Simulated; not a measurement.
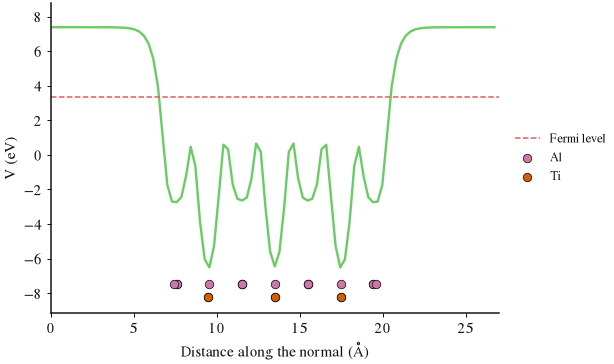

Plane-averaged electrostatic potential energy of an electron across the slab; circles at the bottom mark the heights of the atoms (positions after relaxation).

Input of the run:

```
crystal:
  lattice:
    - [3.9332707236, 0.0, 0.0]
    - [-1.9666353618, 6.0747359962, 0.0]
    - [0.0, 0.0, 27.0232411843]
  atoms:
    - { symbol: Al, position: [0.8270919802, 0.6541839603, 0.2775388766] }
    - { symbol: Al, position: [0.1729080198, 0.3458160397, 0.2775388766] }
    - { symbol: Al, position: [0.5, 0.0, 0.2775388766] }
    - { symbol: Ti, position: [0.6560194567, 0.3120389134, 0.3516925844] }
    - { symbol: Ti, position: [0.3439805433, 0.6879610866, 0.3516925844] }
    - { symbol: Al, position: [0.0, 0.0, 0.3516925844] }
    - { symbol: Al, position: [0.8270919802, 0.6541839603, 0.4258462922] }
    - { symbol: Al, position: [0.1729080198, 0.3458160397, 0.4258462922] }
    - { symbol: Al, position: [0.5, 0.0, 0.4258462922] }
    - { symbol: Ti, position: [0.6560194567, 0.3120389134, 0.5] }
    - { symbol: Ti, position: [0.3439805433, 0.6879610866, 0.5] }
    - { symbol: Al, position: [0.0, 0.0, 0.5] }
    - { symbol: Al, position: [0.8270919802, 0.6541839603, 0.5741537078] }
    - { symbol: Al, position: [0.1729080198, 0.3458160397, 0.5741537078] }
    - { symbol: Al, position: [0.5, 0.0, 0.5741537078] }
    - { symbol: Ti, position: [0.6560194567, 0.3120389134, 0.6483074156] }
    - { symbol: Ti, position: [0.3439805433, 0.6879610866, 0.6483074156] }
    - { symbol: Al, position: [0.0, 0.0, 0.6483074156] }
    - { symbol: Al, position: [0.8270919802, 0.6541839603, 0.7224611234] }
    - { symbol: Al, position: [0.1729080198, 0.3458160397, 0.7224611234] }
    - { symbol: Al, position: [0.5, 0.0, 0.7224611234] }
basis:
  ecutwfc: 420
kpoints:
  mp_grid: { grid: [9, 6, 1] }
hamiltonian:
  xc: pbe
scf:
  occupations: { method: gaussian, width: 0.1 }
output:
  forces: true
  eigenvalues: true
  write_density: true
  write_potential: true
  elf: true
  volumetric_format: npy
relax:
  adjacent_minimum: "off"
  f_tol: 0.02
  max_steps: 60
efield:
  axis: 3
  dipole_correction: true
  ramp_width: 0.04
```

Launched with:
```bash
dft run input.yaml --threads 2 --pin off --max-ram 5120MiB --backend cpu --events-out ev --progress --plain --runs-dir out
```

> Read off the work function of each face.

The work function is 4.05 eV, the same on both faces. The two vacuum levels agree, so the slab has no net dipole along its normal.

> How thick are slab and vacuum?

The outermost atoms are 12.1 Å apart, which leaves 14.9 Å of vacuum in a cell 27.0 Å high.

Time and hardware: the PBE relaxation behind this (21 atoms in its input) took 8 min on 2 threads of Arm Neoverse V1, with a peak memory of 1.6 GiB. The host was shared, so the time is rough. The program was a development build.
